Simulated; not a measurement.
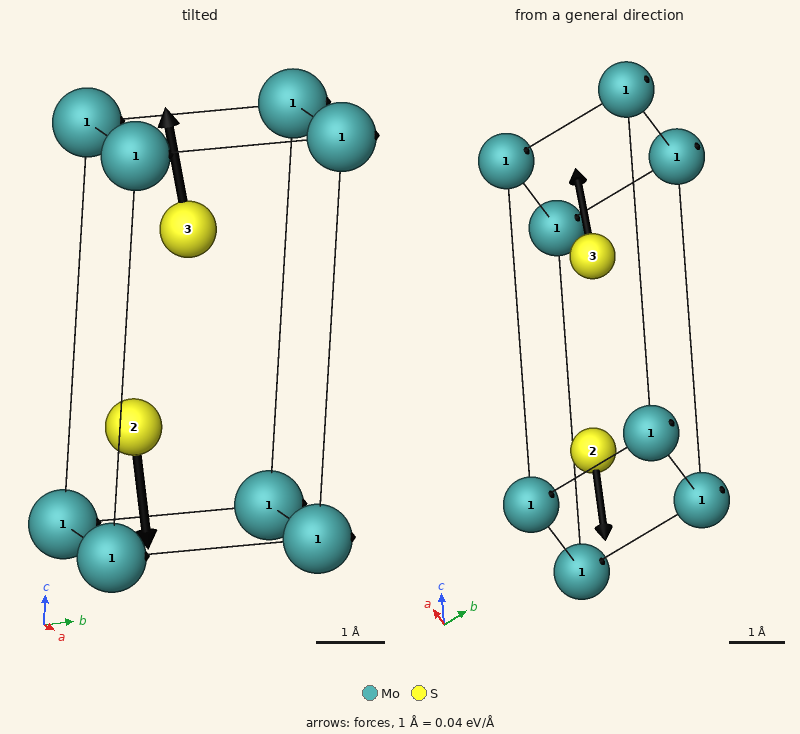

View slightly off an axis and from a general direction, drawn as a spheres-only model. Thin lines show the cell (the run's own, in a reduced setting), with boundary atoms drawn in all their periodic places. The arrows are the computed forces on the atoms.

System: MoS2. Calculation details: DFT, r2SCAN, plane waves, PAW; plane-wave cutoff 500 eV, k-points about 0.24 Å⁻¹ apart, no spin polarisation.

> Is the structure at a minimum of the energy?

No. The atoms still feel forces of up to about 0.059 eV/Å, above a usual threshold of 0.01 to 0.03 eV/Å.

> Which atom feels the largest force?

S2 and S3, about 0.059 eV/Å.

Provenance: a structure based on an entry of the Crystallography Open Database. The cell was then strained or its atoms displaced on purpose. The program was used for an electronic-structure calculation on it.

Cost: the r2SCAN single point behind this (3 atoms in its input) needed 61 s on 4 threads of Intel Xeon at 2.5 GHz (Skylake/Cascade Lake), with a peak memory of 0.96 GiB. The host was shared with other jobs. The program was a development build.
